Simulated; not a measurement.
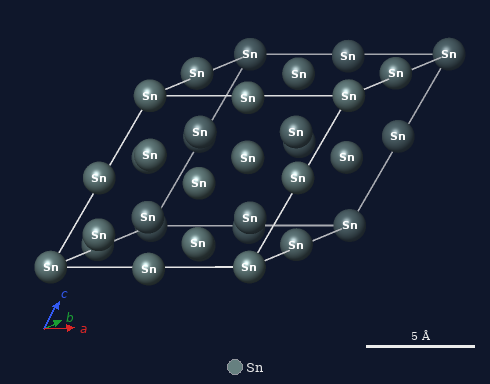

Crystal structure, spheres-only style, seen from a general direction. The lines enclose the unit cell; boundary atoms appear with their images. Cell: a = 9.282 Å, b = 9.282 Å, c = 9.282 Å, α = 60.00°, β = 60.00°, γ = 60.00°.

- The element is tin.
- The space group is P1: only translations remain.
- It is a distorted form of a face-centred cubic structure, space group Fd-3m (No. 227) within 0.60 Å: diamond.
- The cell holds 16 atoms.

Origin of the cell: a structure as deposited in the Crystallography Open Database. The cell is a frame of a molecular-dynamics run on it. It was the input of a calculation with the program.

At this level of theory the run's own cell isn't at rest (forces up to 1.6 eV/Å), so its distances can differ from those at equilibrium, the more so the softer the solid.
